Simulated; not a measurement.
Input structure:

```
Sc F
1.0
     4.02976    0.00000    0.00000
     0.00000    4.02976    0.00000
     0.00000    0.00000    4.02976
Sc F
1 3
Direct
  0.00000 0.00000 0.00000
  0.50000 0.00000 0.00000
  0.00000 0.50000 0.00000
  0.00000 0.00000 0.50000
```

### Characterise the structure given above.

The solid is ScF₃. It belongs to space group Pm-3m (No. 221) and has a primitive cubic lattice. It belongs to the family called ReO₃ type. In the cell are 1 Sc, 3 F, which makes 1 formula unit. The polyhedra are ScF6 octahedra; they share corners. Around each Sc lie six F in an octahedral arrangement at 2.01 Å. F is surrounded by two Sc in a linear arrangement at 2.01 Å. The bonds build a three-dimensional framework.

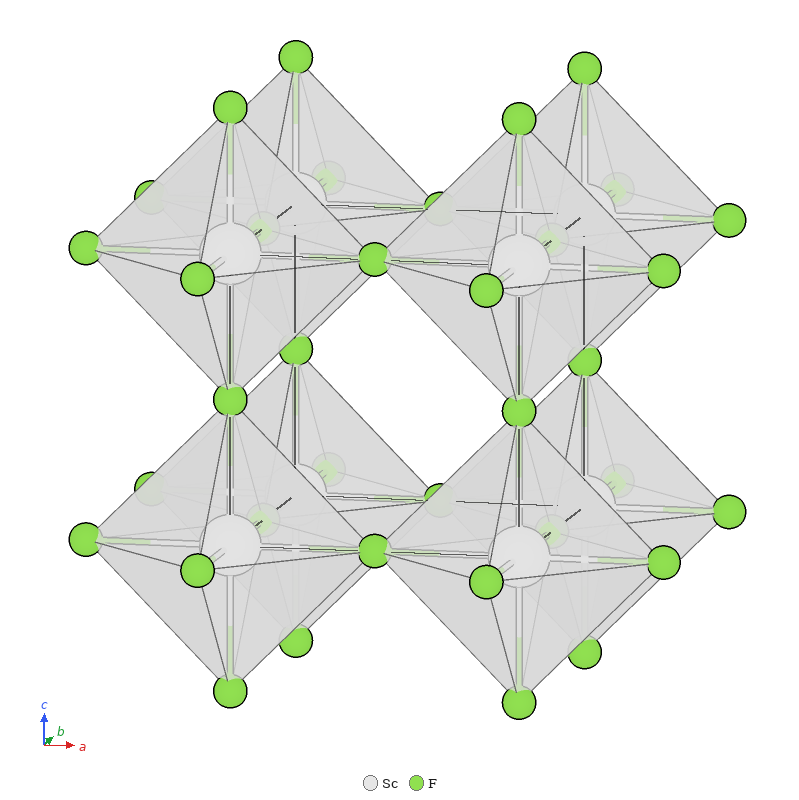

An orthographic polyhedral view of the structure, slightly off an axis. The parallelepiped is the conventional unit cell. A few atoms beyond the faces are included.

Origin of the cell: a measured structure from the Crystallography Open Database. Earlier steps of the study, as a rule a relaxation of our own, may have changed the cell and positions, so they can lie some per cent off the listed ones. It was set up as input for a calculation with the program.

Run time: the PBE dynamics run behind this (32 atoms in its input) was stopped at its time limit after 7.6 min of wall time on 4 threads of Arm Neoverse V1, with a peak memory of 2.5 GiB. Command: `dft run input.yaml --threads 4 --pin off --max-ram 3686MiB --backend cpu --events-out ev --progress --plain --runs-dir out`. The host was shared, and the program was a development build.
